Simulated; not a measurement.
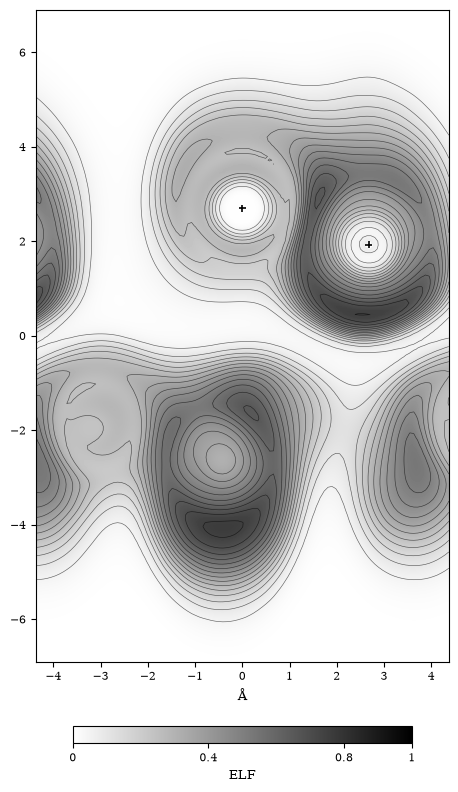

The electron localisation function on a plane through atoms (crosses mark nuclei in the plane).

Method: DFT PBE+D3(BJ), scalar-relativistic, plane waves, PAW.

Candidates:
A. HfS2 (slab), a = 3.62 Å, b = 3.62 Å, c = 23.32 Å, α = 90.00°, β = 90.00°, γ = 120.00°. A point of a scan over the structure, not its minimum; PAW files of the earlier set (soft_1).
B. InSb (slab), a = 4.65 Å, b = 4.65 Å, c = 19.05 Å, α = 90.00°, β = 90.00°, γ = 120.00°. A point of a scan over the structure, not its minimum; PAW files of the earlier set (soft_1).
C. Hf4Te8CO (slab), a = 7.73 Å, b = 7.73 Å, c = 22.66 Å, α = 90.00°, β = 90.00°, γ = 120.00°. A point of a scan over the structure, not its minimum; not relaxed (largest force 1.8 eV/Å); PAW files of the earlier set (soft_1).

Q: Which candidate gave the map?

A: Candidate B: InSb on the (110) plane of the calculation cell, a cut from vacuum to vacuum, which holds In and Sb. In–Sb (2.79 Å): the ELF is about 0.60 at the midpoint.

Time and hardware: 3 timed runs behind this (PBE+D3(BJ) single point; inputs of 4 to 14 atoms) took 20 s to 3.1 min of wall time each, on 1 to 2 threads of Arm Neoverse V1 or Arm Neoverse V2. The hosts were shared with other jobs. The program was a development build.
